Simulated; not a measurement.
System: SnSeS, space group P3m1 (No. 156), 3 atoms in the cell, relaxed with r2SCAN+rVV10; a = 3.744 Å, c = 6.097 Å (hexagonal axes). Starting point: PBE, built-in PAW set, no spin polarisation, no spin-orbit coupling, 6×6×2 k mesh, 420 eV cutoff, fixed occupations. Many-body step: G0W0 with empty bands 220, screening cutoff 120 eV and frequency treatment contour deformation.

In PBE the smallest gap over these k points is 1.02 eV, with direct gaps of 1.42 eV at Γ, 1.65 eV at L and 2.54 eV at A.

What does G0W0 give?

Answer. Over the k points that were corrected, the smallest gap goes from 1.02 eV in PBE (A to L) to 1.69 eV in G0W0 (A to L), a change of +0.67 eV (+66 %). Counted from the valence top, the lowest empty level moves by +0.70 eV at Γ, +0.67 eV at L and +0.77 eV at A; over the 12 points that were corrected the shifts run from +0.66 to +0.81 eV: a spread of 0.15 eV on a mean of 0.73 eV, so one scissor shift describes this level only roughly. Down to 1.6 eV under the top, the filled levels keep their spacing within a few percent.

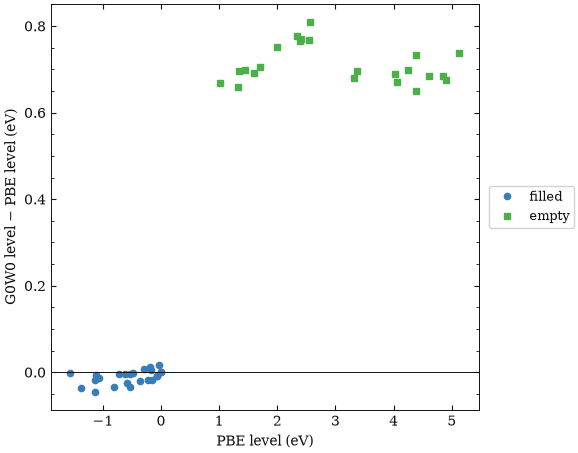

Change of each level from PBE to G0W0 against its PBE energy, both sets counted from their own valence top.

| k point | PBE direct gap (eV) | G0W0 direct gap (eV) |
| --- | --- | --- |
| Γ | 1.42 | 2.12 |
| L | 1.65 | 2.32 |
| A | 2.54 | 3.31 |

The k mesh is coarse (spacing up to 0.52 Å⁻¹), so the values aren't converged. Spin-orbit coupling is left out, which matters for Sn and Se. The cell comes from a database of computed structures, and whether it is the stable form of this composition wasn't checked. Bands, cutoffs and mesh are finite, so these values aren't at the basis limit.

Timing: the run behind this (3 atoms in its input) took 2.7 min of wall time on 2 threads of Arm Neoverse V1, with a peak memory of 0.66 GiB. Launch command: `dft run input.yaml --threads 2 --pin off --max-ram 2211MiB --backend cpu --events-out ev --progress --plain --runs-dir out`. The host was shared, so the time is rough. The program was a development build.
